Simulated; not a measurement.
Consider HfTa₁₄ (cell with a defect).

```
CELL_PARAMETERS angstrom
6.63812 0.00000 0.00000
0.00000 6.63812 0.00000
0.00000 0.00000 6.63812
ATOMIC_POSITIONS crystal
Hf 0.22551 0.22551 0.22551
Ta 0.51138 0.99692 0.99692
Ta 0.99692 0.51138 0.99692
Ta 0.99692 0.99692 0.51138
Ta 0.50303 0.50303 0.99855
Ta 0.50303 0.99855 0.50303
Ta 0.75357 0.25291 0.25291
Ta 0.99855 0.50303 0.50303
Ta 0.25291 0.75357 0.25291
Ta 0.25291 0.25291 0.75357
Ta 0.49827 0.49827 0.49827
Ta 0.75189 0.75189 0.25615
Ta 0.75189 0.25615 0.75189
Ta 0.25615 0.75189 0.75189
Ta 0.74707 0.74707 0.74707
```

Theory: DFT PBE, scalar-relativistic, plane waves, PAW.

**Predict the valence pseudo-density and electron localisation function between the atoms.**

Ta–Ta (2.82 Å): ρ at the midpoint is about 0.34 e/Å³; the ELF is about 0.35 at the midpoint.
Hf–Ta (2.86 Å): ρ is about 0.28 e/Å³ halfway; the ELF is about 0.25 at the midpoint: no shared electron pair shows on this line.
Ta–Ta (2.86 Å): ρ at the midpoint is about 0.31 e/Å³; the ELF is about 0.30 at the midpoint.
Ta–Ta (2.89 Å): the density is about 0.31 e/Å³ at the midpoint; the ELF is about 0.35 at the midpoint.

**Does the calculation give a band gap?**

It has no gap at the Fermi level at this level of theory.

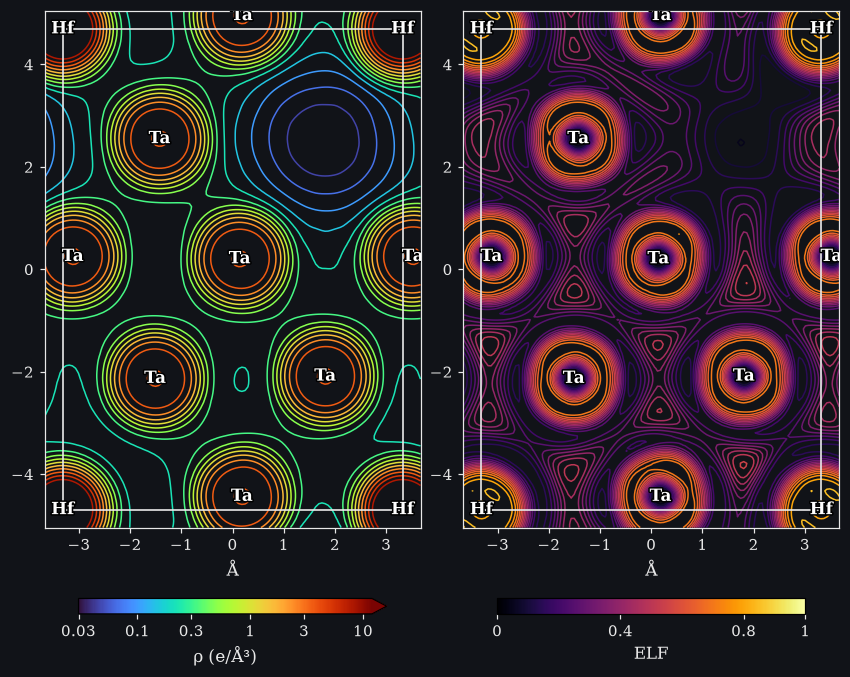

Computed valence pseudo-density and electron localisation function on the (011̄) plane of the calculation cell, in this order. 

In a PAW calculation such maps are meaningful between the atoms, not at the nuclei.

Time and hardware: a run of the PBE relaxation behind this (15 atoms in its input) took 48 s of wall time on 4 threads of Intel Xeon Platinum 8559C (Emerald Rapids), with a peak memory of 1.1 GiB. Launch command: `dft run input.yaml --threads 4 --pin off --max-ram 8192MiB --backend cpu --events-out ev --progress --plain --runs-dir out`. The host was shared, so the time is rough. The program was a development build.
